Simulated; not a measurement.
```
As Co Ca
1.0
     3.98514    0.00000    0.00000
     0.00000    3.98514    0.00000
     0.00000    0.00000   10.00016
As Co Ca
4 4 2
Direct
  0.00000 0.00000 0.63511
  0.50000 0.50000 0.13511
  0.00000 0.00000 0.36489
  0.50000 0.50000 0.86489
  0.50000 0.00000 0.25000
  0.00000 0.50000 0.75000
  0.00000 0.50000 0.25000
  0.50000 0.00000 0.75000
  0.00000 0.00000 0.00000
  0.50000 0.50000 0.50000
```

Space group I4/mmm; a structure from a database of computed crystals, not necessarily the ambient phase; spin-polarised.

Theory: Kohn-Sham DFT of a periodic cell, r2SCAN, built-in PAW.

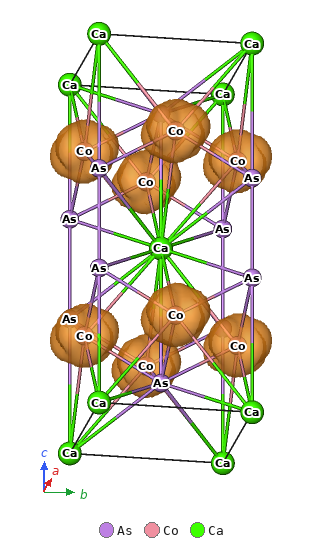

CaCo$_{2}$As$_{2}$. Isosurfaces of the spin density at +0.05 (orange) and −0.05 e/Å³ (purple), seen at an oblique angle. Sticks mark near contacts.

In a PAW calculation such maps are meaningful between the atoms, not at the nuclei.

> Describe the spin distribution.

The spin density sits on Co: +0.8 μB (×4) in one cell of 10 atoms: parallel moments (a ferromagnetic arrangement) in this solution. The cell of the calculation (5 atoms) carries 1.6 μB of net spin moment. Only one sign reaches the isovalue.

Timing: the r2SCAN cell relaxation behind this (5 atoms in its input) took 2.3 min on 2 threads of Intel Xeon 6975P-C (Granite Rapids), with a peak memory of 1.2 GiB. The command was `dft run input.yaml --threads 2 --pin off --max-ram 5632MiB --backend cpu --events-out ev --progress --plain --runs-dir out`. The host was shared, and the program was a development build.
